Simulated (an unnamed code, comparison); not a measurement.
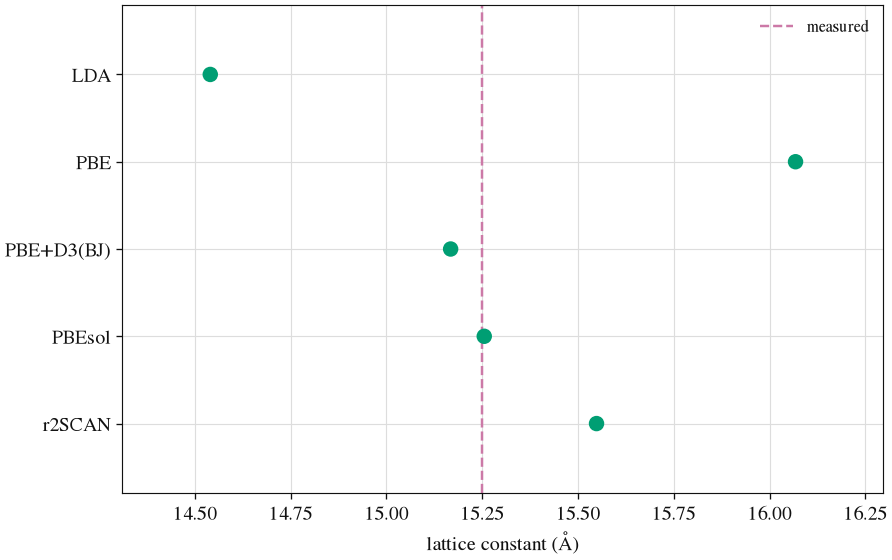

Computed with the unnamed code: density functional and related methods for the ideal system with static nuclei, beside a published experiment.

- measurement temperature: 300 K

**Figure.** Lattice constant c (I4/mcm, standard setting) by several levels of theory beside the measured value for CsPb₂Br₅ (body-centered tetragonal), space group I4/mcm (No. 140).

The measurement: quoted from an earlier experiment.

Settings: LDA: 420 eV, k mesh 4×4×4, own relaxed cell; PBE: 420 eV, k mesh 4×4×4, own relaxed cell; PBE+D3(BJ): 420 eV, k mesh 4×4×4, own relaxed cell; PBEsol: 420 eV, k mesh 4×4×4, own relaxed cell; r2SCAN: 500 eV, k mesh 4×4×4, own relaxed cell.

The measured value is 15.25 Å. Nearest: PBEsol. From nearest to farthest: PBEsol 15.26 (under 0.05 % off); PBE+D3(BJ) 15.17 (−0.5 %); r2SCAN 15.55 (+2.0 %); LDA 14.54 (−4.7 %); PBE 16.07 (+5.4 %) (values in Å). The measurement lies within the span of the levels: LDA falls short and PBE overshoots, the usual pattern of over- and underbinding; PBE lacks the dispersion attraction, which the corrected levels supply.

Note: measured value quoted from an earlier experiment; about the measurement: Literature room-temperature value, from a different sample than the Raman crystal; about the measurement and the calculation: same cell edge in the same setting; room temperature against static nuclei.

Notes kept with the whole set of runs made for this paper; some concern runs or levels that aren't shown here:
- Cells, moduli and phonons were computed without spin-orbit coupling.

Run times: 11 of the runs behind this (unnamed code) took 4.2 s to 7.6 min of wall time each (median 58 s), on 8 threads of various AMD EPYC, Arm Neoverse and Intel Xeon processors. Of these: PBE single point (16 atoms), 4.2 s; PBEsol cell relaxation (2 runs, 16 atoms), 36 to 58 s each; LDA cell relaxation (16 atoms), 68 s; PBEsol phonon run, 7.6 min. The times give a sense of scale, and aren't a controlled comparison. The hosts were shared with other jobs. The unnamed code was a development build.
